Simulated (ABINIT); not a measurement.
**Run report: Te, geometry relaxation (part 3 of 3)**

The same run, continued: Te (1 atom in the cell); Kohn-Sham DFT of a periodic cell, LDA, PseudoDojo NC SR LDA v0.4.1 standard, no spin polarisation (ABINIT 10.8.3); cutoff 1088.46 eV, 7×7×7 k-mesh, fermi-dirac of 0.05 eV. The structure derives from a Materials Project entry.

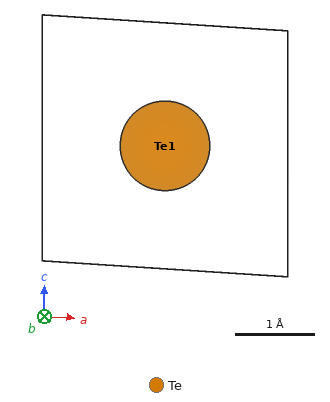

Figure 1. The geometry at step 4 of the log (ball-and-stick view of the cell of the calculation, along the b axis; atoms are numbered from 1 in the order of the input).

**The program's output, continued**
```
 At SCF step    8       vres2   =  1.59E-13 < tolvrs=  1.00E-12 =>converged.

 Cartesian components of stress tensor (hartree/bohr^3)
  sigma(1 1)=  3.83545158E-06  sigma(3 2)=  0.00000000E+00
  sigma(2 2)=  3.83545148E-06  sigma(3 1)=  0.00000000E+00
  sigma(3 3)=  2.77578777E-06  sigma(2 1)=  0.00000000E+00

--- !ResultsGS
iteration_state: {dtset: 1, itime: 7, icycle: 1, }
comment   : Summary of ground state results
lattice_vectors:
- [  4.2940668,   2.4791806,   3.2296208, ]
- [ -4.2940668,   2.4791806,   3.2296208, ]
- [  0.0000000,  -4.9583612,   3.2296208, ]
lattice_lengths: [   5.91741,    5.91741,    5.91741, ]
lattice_angles: [ 93.049,  93.049,  93.049, ] # degrees, (23, 13, 12)
lattice_volume:   2.0629075E+02
convergence: {deltae: -1.918E-12, res2:  1.587E-13, residm:  3.340E-08, diffor: null, }
etotal    :  -1.04630097E+02
entropy   :   0.00000000E+00
fermie    :   2.12260575E-01
cartesian_stress_tensor: # hartree/bohr^3
- [  3.83545158E-06,   0.00000000E+00,   0.00000000E+00, ]
- [  0.00000000E+00,   3.83545148E-06,   0.00000000E+00, ]
- [  0.00000000E+00,   0.00000000E+00,   2.77578777E-06, ]
pressure_GPa:  -1.0245E-01
xred      :
- [  5.0000E-01,   5.0000E-01,   5.0000E-01, Te]
cartesian_forces: # hartree/bohr
- [ -0.00000000E+00,  -0.00000000E+00,  -0.00000000E+00, ]
force_length_stats: {min:   0.00000000E+00, max:   0.00000000E+00, mean:   0.00000000E+00, }
...

 Integrated electronic density in atomic spheres:
 ------------------------------------------------
 Atom  Sphere_radius  Integrated_density
    1        2.00000         11.92999070

---OUTPUT-----------------------------------------------------------------------

 Cartesian coordinates (xcart) [bohr]
  3.26479715548322E-17 -1.06399470185677E-16  4.84443121833465E+00
 Reduced coordinates (xred)
  5.00000000000000E-01  5.00000000000000E-01  5.00000000000000E-01
 Cartesian forces (fcart) [Ha/bohr]; max,rms= 0.00000E+00 0.00000E+00 (free atoms)
 -0.00000000000000E+00 -0.00000000000000E+00 -0.00000000000000E+00
 Gradient of E wrt nuclear positions in reduced coordinates (gred)
  0.00000000000000E+00 -0.00000000000000E+00 -0.00000000000000E+00
 Scale of Primitive Cell (acell) [bohr]
  5.91741469423121E+00  5.91741469423121E+00  5.91741469424310E+00
 Real space primitive translations (rprimd) [bohr]
  4.29406678505749E+00  2.47918061428063E+00  3.22962081222310E+00
 -4.29406678505749E+00  2.47918061428063E+00  3.22962081222310E+00
  0.00000000000000E+00 -4.95836122856127E+00  3.22962081222310E+00
 Unitary Cell Volume (ucvol) [Bohr^3]=  2.06290746509626E+02
 Angles (23,13,12)= [degrees]
  9.30485625768646E+01  9.30485625768646E+01  9.30485625766402E+01
 Lengths [Bohr]
  5.91741469423121E+00  5.91741469423121E+00  5.91741469424310E+00
 Stress tensor in cartesian coordinates (strten) [Ha/bohr^3]
  3.83545158197211E-06  0.00000000000000E+00  0.00000000000000E+00
  0.00000000000000E+00  3.83545147820616E-06  0.00000000000000E+00
  0.00000000000000E+00  0.00000000000000E+00  2.77578776544142E-06
 Total energy (etotal) [Ha]= -1.04630096818664E+02

 Difference of energy with previous step (new-old):
           Absolute (Ha)=-3.93895E-06
           Relative     =-3.76464E-08

--- Iteration: ( 8/50) Internal Cycle: (1/1)
--------------------------------------------------------------------------------

---SELF-CONSISTENT-FIELD CONVERGENCE--------------------------------------------

--- !BeginCycle
iteration_state: {dtset: 1, itime: 8, icycle: 1, }
solver: {iscf: 7, nstep: 80, nline: 4, wfoptalg: 0, }
tolerances: {tolvrs: 1.00E-12, }
...

     iter   Etot(hartree)      deltaE(h)  residm     vres2
 ETOT  1  -104.63007804549    -1.046E+02 4.471E-06 2.556E-01
 ETOT  2  -104.63009699397    -1.895E-05 6.373E-07 4.896E-03
 ETOT  3  -104.63009738234    -3.884E-07 8.328E-07 5.814E-04
 ETOT  4  -104.63009741719    -3.485E-08 2.222E-07 1.518E-05
 ETOT  5  -104.63009741831    -1.122E-09 4.488E-07 1.430E-07
 ETOT  6  -104.63009741832    -9.010E-12 1.090E-07 1.796E-09
 ETOT  7  -104.63009741832    -1.776E-12 2.083E-07 1.714E-11
 ETOT  8  -104.63009741832     3.652E-12 5.095E-08 7.533E-14

 At SCF step    8       vres2   =  7.53E-14 < tolvrs=  1.00E-12 =>converged.

 Cartesian components of stress tensor (hartree/bohr^3)
  sigma(1 1)=  4.29890185E-07  sigma(3 2)=  0.00000000E+00
  sigma(2 2)=  4.29890081E-07  sigma(3 1)=  0.00000000E+00
  sigma(3 3)=  5.62340321E-07  sigma(2 1)=  0.00000000E+00

--- !ResultsGS
iteration_state: {dtset: 1, itime: 8, icycle: 1, }
comment   : Summary of ground state results
lattice_vectors:
- [  4.2910804,   2.4774564,   3.2297236, ]
- [ -4.2910804,   2.4774564,   3.2297236, ]
- [  0.0000000,  -4.9549129,   3.2297236, ]
lattice_lengths: [   5.91458,    5.91458,    5.91458, ]
lattice_angles: [ 93.022,  93.022,  93.022, ] # degrees, (23, 13, 12)
lattice_volume:   2.0601047E+02
convergence: {deltae:  3.652E-12, res2:  7.533E-14, residm:  5.095E-08, diffor: null, }
etotal    :  -1.04630097E+02
entropy   :   0.00000000E+00
fermie    :   2.12835507E-01
cartesian_stress_tensor: # hartree/bohr^3
- [  4.29890185E-07,   0.00000000E+00,   0.00000000E+00, ]
- [  0.00000000E+00,   4.29890081E-07,   0.00000000E+00, ]
- [  0.00000000E+00,   0.00000000E+00,   5.62340321E-07, ]
pressure_GPa:  -1.3947E-02
xred      :
- [  5.0000E-01,   5.0000E-01,   5.0000E-01, Te]
cartesian_forces: # hartree/bohr
- [ -0.00000000E+00,  -0.00000000E+00,  -0.00000000E+00, ]
force_length_stats: {min:   0.00000000E+00, max:   0.00000000E+00, mean:   0.00000000E+00, }
...

 Integrated electronic density in atomic spheres:
 ------------------------------------------------
 Atom  Sphere_radius  Integrated_density
    1        2.00000         11.92698120

---OUTPUT-----------------------------------------------------------------------

 Cartesian coordinates (xcart) [bohr]
  3.23164201048675E-17 -1.43828425709809E-15  4.84458535668024E+00
 Reduced coordinates (xred)
  5.00000000000000E-01  5.00000000000000E-01  5.00000000000000E-01
 Cartesian forces (fcart) [Ha/bohr]; max,rms= 0.00000E+00 0.00000E+00 (free atoms)
 -0.00000000000000E+00 -0.00000000000000E+00 -0.00000000000000E+00
 Gradient of E wrt nuclear positions in reduced coordinates (gred)
  0.00000000000000E+00 -0.00000000000000E+00 -0.00000000000000E+00
 Scale of Primitive Cell (acell) [bohr]
  5.91458164874875E+00  5.91458164874875E+00  5.91458164876063E+00
 Real space primitive translations (rprimd) [bohr]
  4.29108043508446E+00  2.47745644431980E+00  3.22972357112016E+00
 -4.29108043508446E+00  2.47745644431980E+00  3.22972357112016E+00
  0.00000000000000E+00 -4.95491288863961E+00  3.22972357112016E+00
 Unitary Cell Volume (ucvol) [Bohr^3]=  2.06010467081880E+02
 Angles (23,13,12)= [degrees]
  9.30223640519376E+01  9.30223640519376E+01  9.30223640517132E+01
 Lengths [Bohr]
  5.91458164874875E+00  5.91458164874875E+00  5.91458164876063E+00
 Stress tensor in cartesian coordinates (strten) [Ha/bohr^3]
  4.29890185046911E-07  0.00000000000000E+00  0.00000000000000E+00
  0.00000000000000E+00  4.29890081013809E-07  0.00000000000000E+00
  0.00000000000000E+00  0.00000000000000E+00  5.62340320968413E-07
 Total energy (etotal) [Ha]= -1.04630097418319E+02

 Difference of energy with previous step (new-old):
           Absolute (Ha)=-5.99655E-07
           Relative     =-5.73119E-09

--- Iteration: ( 9/50) Internal Cycle: (1/1)
--------------------------------------------------------------------------------

---SELF-CONSISTENT-FIELD CONVERGENCE--------------------------------------------

--- !BeginCycle
iteration_state: {dtset: 1, itime: 9, icycle: 1, }
solver: {iscf: 7, nstep: 80, nline: 4, wfoptalg: 0, }
tolerances: {tolvrs: 1.00E-12, }
...

     iter   Etot(hartree)      deltaE(h)  residm     vres2
 ETOT  1  -104.63009684727    -1.046E+02 9.303E-08 7.441E-03
 ETOT  2  -104.63009741913    -5.719E-07 1.284E-08 1.419E-04
 ETOT  3  -104.63009743076    -1.163E-08 1.052E-08 1.680E-05
 ETOT  4  -104.63009743176    -9.947E-10 5.093E-09 4.387E-07
 ETOT  5  -104.63009743179    -3.428E-11 3.349E-09 5.478E-09
 ETOT  6  -104.63009743179    -1.222E-12 1.581E-09 6.806E-11
 ETOT  7  -104.63009743179    -8.384E-13 1.134E-09 6.148E-13

 At SCF step    7       vres2   =  6.15E-13 < tolvrs=  1.00E-12 =>converged.

 Cartesian components of stress tensor (hartree/bohr^3)
  sigma(1 1)=  8.33213544E-09  sigma(3 2)=  0.00000000E+00
  sigma(2 2)=  8.33203136E-09  sigma(3 1)=  0.00000000E+00
  sigma(3 3)=  3.93161319E-08  sigma(2 1)=  0.00000000E+00

--- !ResultsGS
iteration_state: {dtset: 1, itime: 9, icycle: 1, }
comment   : Summary of ground state results
lattice_vectors:
- [  4.2909975,   2.4774086,   3.2290875, ]
- [ -4.2909975,   2.4774086,   3.2290875, ]
- [  0.0000000,  -4.9548172,   3.2290875, ]
lattice_lengths: [   5.91415,    5.91415,    5.91415, ]
lattice_angles: [ 93.029,  93.029,  93.029, ] # degrees, (23, 13, 12)
lattice_volume:   2.0596193E+02
convergence: {deltae: -8.384E-13, res2:  6.148E-13, residm:  1.134E-09, diffor: null, }
etotal    :  -1.04630097E+02
entropy   :   0.00000000E+00
fermie    :   2.12954369E-01
cartesian_stress_tensor: # hartree/bohr^3
- [  8.33213544E-09,   0.00000000E+00,   0.00000000E+00, ]
- [  0.00000000E+00,   8.33203136E-09,   0.00000000E+00, ]
- [  0.00000000E+00,   0.00000000E+00,   3.93161319E-08, ]
pressure_GPa:  -5.4900E-04
xred      :
- [  5.0000E-01,   5.0000E-01,   5.0000E-01, Te]
cartesian_forces: # hartree/bohr
- [ -0.00000000E+00,  -0.00000000E+00,  -0.00000000E+00, ]
force_length_stats: {min:   0.00000000E+00, max:   0.00000000E+00, mean:   0.00000000E+00, }
...

 Integrated electronic density in atomic spheres:
 ------------------------------------------------
 Atom  Sphere_radius  Integrated_density
    1        2.00000         11.92644606

---OUTPUT-----------------------------------------------------------------------

 Cartesian coordinates (xcart) [bohr]
  3.23072158383162E-17  3.38083210473704E-16  4.84363121835979E+00
 Reduced coordinates (xred)
  5.00000000000000E-01  5.00000000000000E-01  5.00000000000000E-01
 Cartesian forces (fcart) [Ha/bohr]; max,rms= 0.00000E+00 0.00000E+00 (free atoms)
 -0.00000000000000E+00 -0.00000000000000E+00 -0.00000000000000E+00
 Gradient of E wrt nuclear positions in reduced coordinates (gred)
  0.00000000000000E+00 -0.00000000000000E+00 -0.00000000000000E+00
 Scale of Primitive Cell (acell) [bohr]
  5.91415412559203E+00  5.91415412559203E+00  5.91415412560391E+00
 Real space primitive translations (rprimd) [bohr]
  4.29099753042164E+00  2.47740857929041E+00  3.22908747890653E+00
 -4.29099753042164E+00  2.47740857929041E+00  3.22908747890653E+00
  0.00000000000000E+00 -4.95481715858081E+00  3.22908747890653E+00
 Unitary Cell Volume (ucvol) [Bohr^3]=  2.05961934743265E+02
 Angles (23,13,12)= [degrees]
  9.30287626743831E+01  9.30287626743831E+01  9.30287626741587E+01
 Lengths [Bohr]
  5.91415412559203E+00  5.91415412559203E+00  5.91415412560391E+00
 Stress tensor in cartesian coordinates (strten) [Ha/bohr^3]
  8.33213543646738E-09  0.00000000000000E+00  0.00000000000000E+00
  0.00000000000000E+00  8.33203136346716E-09  0.00000000000000E+00
  0.00000000000000E+00  0.00000000000000E+00  3.93161318675006E-08
 Total energy (etotal) [Ha]= -1.04630097431794E+02

 Difference of energy with previous step (new-old):
           Absolute (Ha)=-1.34748E-08
           Relative     =-1.28785E-10

 At Broyd/MD step   9, gradients are converged :
  max grad (force/stress) = 3.9316E-06 < tolmxf= 2.0000E-05 ha/bohr (free atoms)

================================================================================

 ----iterations are completed or convergence reached----

 Mean square residual over all n,k,spin=   25.939E-13; max=  11.339E-10
 reduced coordinates (array xred) for    1 atoms
       0.500000000000      0.500000000000      0.500000000000
 rms dE/dt=  0.0000E+00; max dE/dt=  0.0000E+00; dE/dt below (all hartree)
    1       0.000000000000      0.000000000000      0.000000000000

 cartesian coordinates (angstrom) at end:
    1      0.00000000000000     0.00000000000000     2.56313925703547

 cartesian forces (hartree/bohr) at end:
    1     -0.00000000000000    -0.00000000000000    -0.00000000000000
 frms,max,avg= 0.0000000E+00 0.0000000E+00   0.000E+00  0.000E+00  0.000E+00 h/b

 cartesian forces (eV/Angstrom) at end:
    1     -0.00000000000000    -0.00000000000000    -0.00000000000000
 frms,max,avg= 0.0000000E+00 0.0000000E+00   0.000E+00  0.000E+00  0.000E+00 e/A
 length scales=  5.914154125592  5.914154125592  5.914154125604 bohr
              =  3.129635582908  3.129635582908  3.129635582914 angstroms
 Fermi (or HOMO) energy (hartree) =   0.21295   Average Vxc (hartree)=  -0.38773
 Eigenvalues (hartree) for nkpt=  44  k points:
 kpt#   1, nband= 12, wtk=  0.00292, kpt=  0.0000  0.0000  0.0000 (reduced coord)
  -1.16396   -1.16396   -1.16120   -1.16120   -1.16067   -0.31185    0.24790    0.26132
   0.26132    0.43818    0.43818    0.45312
      occupation numbers for kpt#   1
   2.00000    2.00000    2.00000    2.00000    2.00000    2.00000    0.00000    0.00000
   0.00000    0.00000    0.00000    0.00000
 prteigrs : prtvol=0 or 1, do not print more k-points.

--- !EnergyTerms
iteration_state     : {dtset: 1, itime: 9, icycle: 1, }
comment             : Components of total free energy in Hartree
kinetic             :  5.68234888105941E+01
hartree             :  2.50027674243893E+01
xc                  : -2.42652198699561E+01
Ewald energy        : -6.15283032725118E+01
psp_core            :  2.80868954286750E+00
local_psp           : -7.45719519924669E+01
non_local_psp       : -2.88993875345162E+01
internal            : -1.04629916891600E+02
'-kT*entropy'       : -1.80540194209828E-04
total_energy        : -1.04630097431794E+02
total_energy_eV     : -2.84712999417118E+03
band_energy         : -1.16716932984579E+01
...

 Cartesian components of stress tensor (hartree/bohr^3)
  sigma(1 1)=  8.33213544E-09  sigma(3 2)=  0.00000000E+00
  sigma(2 2)=  8.33203136E-09  sigma(3 1)=  0.00000000E+00
  sigma(3 3)=  3.93161319E-08  sigma(2 1)=  0.00000000E+00

-Cartesian components of stress tensor (GPa)         [Pressure= -5.4900E-04 GPa]
- sigma(1 1)=  2.45139888E-04  sigma(3 2)=  0.00000000E+00
- sigma(2 2)=  2.45136826E-04  sigma(3 1)=  0.00000000E+00
- sigma(3 3)=  1.15672054E-03  sigma(2 1)=  0.00000000E+00

== END DATASET(S) ==============================================================
================================================================================

 -outvars: echo values of variables after computation  --------
            acell      5.9141541256E+00  5.9141541256E+00  5.9141541256E+00 Bohr
           etotal     -1.0463009743E+02
            fcart     -0.0000000000E+00 -0.0000000000E+00 -0.0000000000E+00
            rprim      7.2554712632E-01  4.1889482869E-01  5.4599312266E-01
                      -7.2554712632E-01  4.1889482869E-01  5.4599312266E-01
                       0.0000000000E+00 -8.3778965738E-01  5.4599312266E-01
           strten      8.3321354365E-09  8.3320313635E-09  3.9316131868E-08
                       0.0000000000E+00  0.0000000000E+00  0.0000000000E+00
           xangst      1.7096242358E-17  1.7890593025E-16  2.5631392570E+00
             xred      5.0000000000E-01  5.0000000000E-01  5.0000000000E-01
 Calculation completed.
```

**Trajectory as extended XYZ (Å, eV, eV/Å), 9 frames, from step=0 to step=8**
```
1
Lattice="2.3059 1.3313 1.6910 -2.3059 1.3313 1.6910 0.0000 -2.6626 1.6910" Properties=species:S:1:pos:R:3:forces:R:3 step=0 energy=-2847.12577
Te    0.0000    0.0000    2.5364    0.0000   0.0000   0.0000
1
Lattice="2.3021 1.3291 1.6896 -2.3021 1.3291 1.6896 0.0000 -2.6582 1.6896" Properties=species:S:1:pos:R:3:forces:R:3 step=1 energy=-2847.12686
Te    0.0000    0.0000    2.5344    0.0000   0.0000   0.0000
1
Lattice="2.2829 1.3180 1.6836 -2.2829 1.3180 1.6836 0.0000 -2.6360 1.6836" Properties=species:S:1:pos:R:3:forces:R:3 step=2 energy=-2847.12925
Te    0.0000    0.0000    2.5254    0.0000   0.0000   0.0000
1
Lattice="2.2831 1.3181 1.6845 -2.2831 1.3181 1.6845 0.0000 -2.6363 1.6845" Properties=species:S:1:pos:R:3:forces:R:3 step=3 energy=-2847.12929
Te    0.0000    0.0000    2.5267    0.0000   0.0000   0.0000
1
Lattice="2.2816 1.3173 1.6946 -2.2816 1.3173 1.6946 0.0000 -2.6345 1.6946" Properties=species:S:1:pos:R:3:forces:R:3 step=4 energy=-2847.12964
Te    0.0000    0.0000    2.5419    0.0000   0.0000   0.0000
1
Lattice="2.2770 1.3146 1.7042 -2.2770 1.3146 1.7042 0.0000 -2.6292 1.7042" Properties=species:S:1:pos:R:3:forces:R:3 step=5 energy=-2847.12987
Te    0.0000    0.0000    2.5563    0.0000   0.0000   0.0000
1
Lattice="2.2723 1.3119 1.7090 -2.2723 1.3119 1.7090 0.0000 -2.6239 1.7090" Properties=species:S:1:pos:R:3:forces:R:3 step=6 energy=-2847.12998
Te    0.0000    0.0000    2.5636    0.0000   0.0000   0.0000
1
Lattice="2.2707 1.3110 1.7091 -2.2707 1.3110 1.7091 0.0000 -2.6220 1.7091" Properties=species:S:1:pos:R:3:forces:R:3 step=7 energy=-2847.12999
Te    0.0000    0.0000    2.5636    0.0000   0.0000   0.0000
1
Lattice="2.2707 1.3110 1.7088 -2.2707 1.3110 1.7088 0.0000 -2.6220 1.7088" Properties=species:S:1:pos:R:3:forces:R:3 step=8 energy=-2847.12999
Te    0.0000    0.0000    2.5631    0.0000   0.0000   0.0000
```

This output came from the following input.

**Input file**
```
# Pseudopotentials
pp_dirpath "./"
pseudos "Te.upf"

# Structure
acell 3*1.0
rprim
     4.3575276773     2.5158197775     3.1954393898
    -4.3575276773     2.5158197775     3.1954393898
     0.0000000000    -5.0316395550     3.1954393898
ntypat 1
znucl 52
natom 1
typat 1
chkprim 0
chksymtnons 0
tolsym 1.0e-6
xred
            1/2            1/2            1/2

# Plane-wave basis
ecut 40.0
ecutsm 0.5

# k points
kptopt 1
ngkpt 7 7 7
nshiftk 1
shiftk 0.0 0.0 0.0

# Exchange and correlation
ixc 7

# Bands and occupations
nband 12
occopt 3
tsmear 0.05 eV

# SCF cycle
nstep 80
tolvrs 1.0e-12

# Output
iomode 3
prteig 0
prtebands 0
prtwf 0
prtden 0

# Relaxation
ionmov 2
optcell 2
ntime 50
tolmxf 2.0e-5
dilatmx 1.08
```

Launch command:
```bash
abinit run.abi > log 2>&1
```

**Results in brief**

```csv
quantity,value
outcome,converged
space group (tolerance 0.01 Å),R-3m (166)
electrons treated,16
free energy,−2847.1300 eV
Fermi energy,5.795 eV
gap on the k-point mesh,none (metallic)
pressure,0.00 GPa
final volume,30.52 Å³
largest force (length of the vector) at the end,under 0.001 eV/Å
final cell,"a = 3.130 Å, b = 3.130 Å, c = 3.130 Å, α = 93.03°, β = 93.03°, γ = 93.03°"
hardware,"1 thread of Arm Neoverse V1, 24 GiB of memory available, shared host"
wall time,5.1 min
peak memory,0.09 GiB
```
